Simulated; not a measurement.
Mg15MnO16: several calculations on one system

**1. Relaxation**

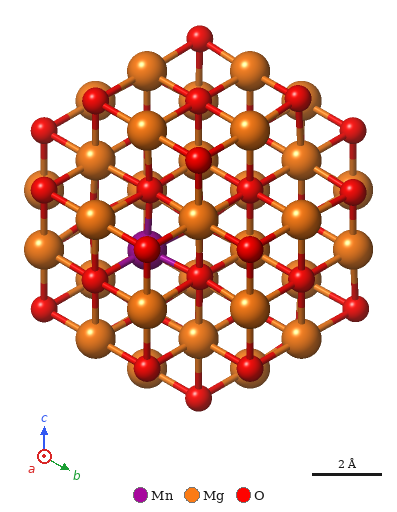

A defect cell of composition Mg15MnO16, before the relaxation. The picture is a ball-and-stick view of the atoms within 5.8 Å of the atom that moves most (axes of the cell of the calculation), seen along the a axis.

Case: Mn on a Mg site (a), charge +0, atoms relaxed at the host's cell.

Computed with DFT PBE, scalar-relativistic, plane waves, PAW.

Input
```yaml
crystal:
  lattice:
    - [4.2535896552, 4.2535896552, 4.2535896552]
    - [4.2535896552, -4.2535896552, -4.2535896552]
    - [-4.2535896552, 4.2535896552, -4.2535896552]
  atoms:
    - { symbol: Mn, position: [0.7660911391, 0.0009327904, 0.2478358463], spin: 4.0 }
    - { symbol: Mg, position: [0.0, 0.0, 0.0] }
    - { symbol: Mg, position: [0.75, 0.75, 0.5] }
    - { symbol: Mg, position: [0.25, 0.0, 0.75] }
    - { symbol: Mg, position: [0.0, 0.75, 0.25] }
    - { symbol: Mg, position: [0.5, 0.0, 0.5] }
    - { symbol: Mg, position: [0.25, 0.75, 0.0] }
    - { symbol: Mg, position: [0.75, 0.5, 0.75] }
    - { symbol: Mg, position: [0.0, 0.5, 0.5] }
    - { symbol: Mg, position: [0.5, 0.75, 0.75] }
    - { symbol: Mg, position: [0.75, 0.25, 0.0] }
    - { symbol: Mg, position: [0.25, 0.5, 0.25] }
    - { symbol: Mg, position: [0.5, 0.5, 0.0] }
    - { symbol: Mg, position: [0.0, 0.25, 0.75] }
    - { symbol: Mg, position: [0.25, 0.25, 0.5] }
    - { symbol: Mg, position: [0.5, 0.25, 0.25] }
    - { symbol: O, position: [0.4984942974, 0.733119431, 0.2516118095] }
    - { symbol: O, position: [0.7449036735, 0.747273596, -0.0040744137] }
    - { symbol: O, position: [0.5, 0.5, 0.5] }
    - { symbol: O, position: [0.0, 0.75, 0.75] }
    - { symbol: O, position: [0.75, 0.5, 0.25] }
    - { symbol: O, position: [0.25, 0.75, 0.5] }
    - { symbol: O, position: [0.0, 0.5, 0.0] }
    - { symbol: O, position: [0.5, 0.25, 0.75] }
    - { symbol: O, position: [0.7450206452, 0.2572543517, 0.4872894776] }
    - { symbol: O, position: [0.25, 0.5, 0.75] }
    - { symbol: O, position: [0.4848895964, 9.47261e-05, -0.0096943101] }
    - { symbol: O, position: [0.008725278, 0.2561527503, 0.2638844673] }
    - { symbol: O, position: [0.25, 0.25, 0.0] }
    - { symbol: O, position: [0.75, 0.0, 0.75] }
    - { symbol: O, position: [0.005344089, 0.0130167946, 0.5072408624] }
    - { symbol: O, position: [0.25, 0.0, 0.25] }
  host:
    lattice:
      - [0.0, 2.1267948276, 2.1267948276]
      - [2.1267948276, 0.0, 2.1267948276]
      - [2.1267948276, 2.1267948276, 0.0]
    atoms:
      - { symbol: Mg, position: [0.0, 0.0, 0.0] }
      - { symbol: O, position: [0.5, 0.5, 0.5] }
basis:
  ecutwfc: 420
  xc_grid: 2
kpoints:
  mp_grid: { grid: [2, 2, 2], shift: [0.5, 0.5, 0.5] }
hamiltonian:
  xc: pbe
scf:
  occupations: { method: gaussian, width: 0.01 }
output:
  forces: true
  stress: false
  eigenvalues: true
  populations: true
  charged_corrections:
    defect_position: [0.75, 0.0, 0.25]
    epsilon: [[11.1915, 0.0, 0.0], [0.0, 11.1915, 0.0], [0.0, 0.0, 11.1915]]
  write_density: true
  write_potential: true
  elf: true
  volumetric_format: npy
magnetization:
  spin_polarized: true
relax:
  adjacent_minimum: "off"
  f_tol: 0.025
  max_steps: 45
```

Launched with:
```bash
dft run input.yaml --threads 4 --pin off --max-ram 10240MiB --backend cpu --events-out ev --progress --plain --runs-dir out
```

> Where does the relaxation end?

The atom that moves furthest is O25 (0.13 Å along [1 0 3]). By element the largest moves are O 0.13 Å, Mn 0.12 Å, Mg 0.01 Å. The cell doesn't change. Among the contacts that change: Mn1–O28 2.053 → 2.175 Å, Mn1–O17 2.294 → 2.179 Å, Mn1–O18 2.064 → 2.175 Å, Mg16–O25 2.022 → 2.130 Å. Bond angles that change, for instance: O18–Mn1–O25 172.8° → 179.9°, Mn1–O25–Mg8 172.8° → 179.9°, O25–Mn1–O27 83.4° → 89.9°. The energy falls by 0.383 eV per cell of the calculation in 2 accepted moves (3 points after the start). Largest force component: 1 eV/Å at the start, 0.021 eV/Å at the end. 1 step only repeated the SCF at the same geometry.

History of the run:

```
step  E − E(0), meV/atom  largest force component, eV/Å                         note
   0                0.00                         1.0479                             
   1               -7.52                         0.5813                             
   2              -11.97                         0.0210                             
   3              -11.97                         0.0208  same geometry, SCF repeated
```

After the run, drawn alike:

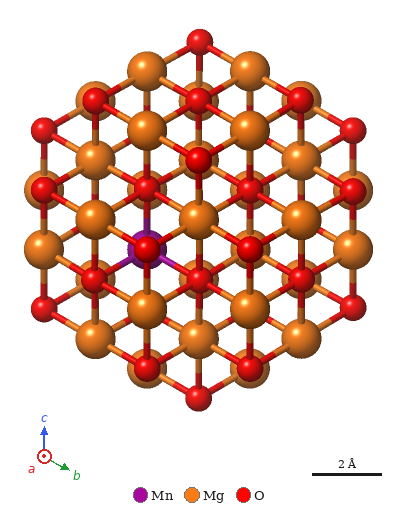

Limits of the set-up: the periodic images lie only 7.4 Å apart, so the values are limited by the cell's size.

**2. Relaxation**

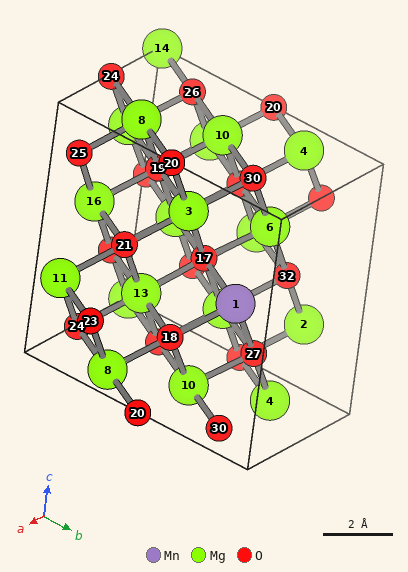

Starting structure of a defect cell of composition Mg$_{15}$MnO$_{16}$ (cell charge +1). A ball-and-stick model of the cell of the calculation (origin shifted), seen slightly off an axis.

Case: Mn on a Mg site (a), charge +1, atoms relaxed at the host's cell.

These are results of DFT PBE, scalar-relativistic, plane waves, PAW, not measurements.

The input:
```yaml
crystal:
  lattice:
    - [4.2535896552, 4.2535896552, 4.2535896552]
    - [4.2535896552, -4.2535896552, -4.2535896552]
    - [-4.2535896552, 4.2535896552, -4.2535896552]
  atoms:
    - { symbol: Mn, position: [0.7552334237, 0.0004768833, 0.2489685005], spin: 4.0 }
    - { symbol: Mg, position: [0.0010433725, 0.0002636981, -0.0009437621] }
    - { symbol: Mg, position: [0.7499166879, 0.7495069267, 0.5004211573] }
    - { symbol: Mg, position: [0.2500475269, 0.0001090419, 0.7496440137] }
    - { symbol: Mg, position: [0.0010593582, 0.7494094464, 0.2498456016] }
    - { symbol: Mg, position: [0.4995762854, 0.0003477948, 0.5004091542] }
    - { symbol: Mg, position: [0.2487329654, 0.7495316568, -0.0009965832] }
    - { symbol: Mg, position: [0.750032435, 0.5002542119, 0.7498487395] }
    - { symbol: Mg, position: [0.0007225176, 0.5017162053, 0.5006499278] }
    - { symbol: Mg, position: [0.4993033144, 0.7495515754, 0.7483577847] }
    - { symbol: Mg, position: [0.7499105576, 0.2509225369, -0.0010781742] }
    - { symbol: Mg, position: [0.2499557148, 0.500045632, 0.2497260464] }
    - { symbol: Mg, position: [0.4993571894, 0.4988581118, -0.0007184747] }
    - { symbol: Mg, position: [0.001021972, 0.2510092123, 0.7513715513] }
    - { symbol: Mg, position: [0.2517510887, 0.2511278708, 0.5007166115] }
    - { symbol: Mg, position: [0.4995498911, 0.2509935399, 0.2500436862] }
    - { symbol: O, position: [0.4936493509, 0.7392902224, 0.2502899938] }
    - { symbol: O, position: [0.7485507111, 0.7434165679, -0.007358673] }
    - { symbol: O, position: [0.4999659426, 0.5002796067, 0.4998472825] }
    - { symbol: O, position: [-1.6903e-06, 0.7502038136, 0.749700931] }
    - { symbol: O, position: [0.7502054564, 0.5003423871, 0.2498858809] }
    - { symbol: O, position: [0.2500466271, 0.750175264, 0.4998125405] }
    - { symbol: O, position: [5.38848e-05, 0.5001363047, -0.0002836248] }
    - { symbol: O, position: [0.5000940366, 0.2503109032, 0.749901057] }
    - { symbol: O, position: [0.7483286114, 0.2582986317, 0.5017714728] }
    - { symbol: O, position: [0.2501017105, 0.500230034, 0.749867236] }
    - { symbol: O, position: [0.4894769532, 0.0001582666, -0.0091416151] }
    - { symbol: O, position: [0.0086935225, 0.2580808438, 0.2540873576] }
    - { symbol: O, position: [0.2501730733, 0.2502932785, -7.11962e-05] }
    - { symbol: O, position: [0.7502284612, 0.0003375804, 0.7499088021] }
    - { symbol: O, position: [0.007675101, 0.0042825707, 0.5079859828] }
    - { symbol: O, position: [0.2500532812, 0.0002371526, 0.2498526527] }
  host:
    lattice:
      - [0.0, 2.1267948276, 2.1267948276]
      - [2.1267948276, 0.0, 2.1267948276]
      - [2.1267948276, 2.1267948276, 0.0]
    atoms:
      - { symbol: Mg, position: [0.0, 0.0, 0.0] }
      - { symbol: O, position: [0.5, 0.5, 0.5] }
total_charge: 1
basis:
  ecutwfc: 420
  xc_grid: 2
kpoints:
  mp_grid: { grid: [2, 2, 2], shift: [0.5, 0.5, 0.5] }
hamiltonian:
  xc: pbe
scf:
  occupations: { method: gaussian, width: 0.01 }
output:
  forces: true
  stress: false
  eigenvalues: true
  populations: true
  charged_corrections:
    defect_position: [0.75, 0.0, 0.25]
    epsilon: [[11.1915, 0.0, 0.0], [0.0, 11.1915, 0.0], [0.0, 0.0, 11.1915]]
  write_density: true
  write_potential: true
  elf: true
  volumetric_format: npy
magnetization:
  spin_polarized: true
relax:
  adjacent_minimum: "off"
  f_tol: 0.025
  max_steps: 45
```

Run as
```bash
dft run input.yaml --threads 4 --pin off --max-ram 10240MiB --backend cpu --events-out ev --progress --plain --runs-dir out
```

**Where does the relaxation end?**

Over 11 accepted moves (13 points after the start) the energy falls by 0.795 eV per cell of the calculation. Largest force component: 1.9 eV/Å at the start, 0.0041 eV/Å at the end. The line search rejected the trial steps at points 3, 9 of the run, counted from 0. The largest move is that of O17, 0.20 Å roughly along [1 1 0]. By element the largest moves are O 0.20 Å, Mn 0.04 Å, Mg 0.03 Å. The cell doesn't change. Some distances before and after: Mn1–O17 2.229 → 2.005 Å, Mg12–O17 2.052 → 2.248 Å, Mn1–O25 2.202 → 2.006 Å, Mg12–O28 2.074 → 2.248 Å. Bond angles that change, for instance: O17–Mg6–O25 93.1° → 83.1°, O25–Mg9–O28 92.4° → 83.1°, O17–Mg7–O27 93.9° → 88.1°. The run took 6.7 min on 4 threads of Arm Neoverse V1, with other jobs on the host, peak memory 1.3 GiB.

After the run, drawn alike:

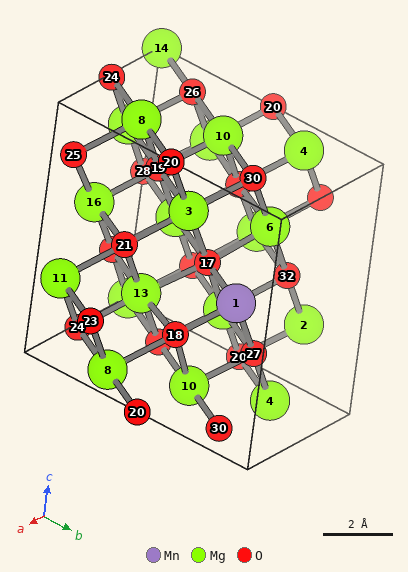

Limits of the set-up: the periodic images lie only 7.4 Å apart, so the values are limited by the cell's size; the cell is charged, on a uniform background, and energies carry no finite-size correction.

**3. Defect**

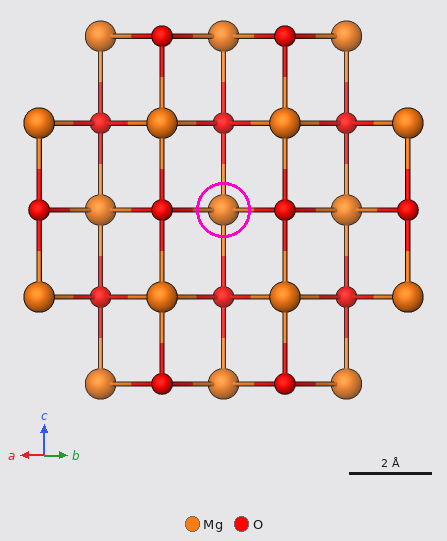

Perfect MgO. A ball-and-stick model of the atoms within 6.0 Å of one point, in a slice 3.4 Å thick across the line of sight, seen along [110].

All numbers below come from an electronic-structure code, DFT PBE, scalar-relativistic, plane waves, PAW. Settings: plane-wave cutoff 420 eV; k-point mesh 2 × 2 × 2; occupations gaussian; smearing width 0.01 eV; mesh shifted by (0.5, 0.5, 0.5); collinear spin. The cell is small and the k-mesh coarse, so the numbers are rough. A uniform background neutralises the charged cell. The axes drawn are those of the host's conventional cell.

A magnesium atom is replaced by manganese at the ringed place, in charge state −1. The supercell has 32 sites, and the atoms are relaxed at the host's cell.

**Predict the relaxed surroundings of the defect.**

In the host the Mg atom has 6 O at 2.13 Å; the Mn atom ends with 6 O at 2.23 to 2.24 Å. Of the host's atoms, an oxygen atom moves furthest from its site, by 0.12 Å. The cell's net moment is 4.00 μB.

The relaxed defect, seen from the same direction:

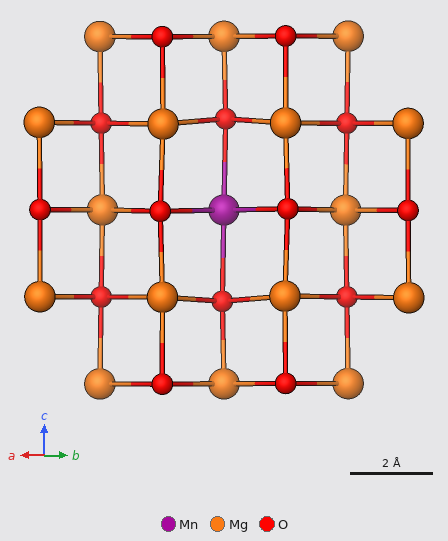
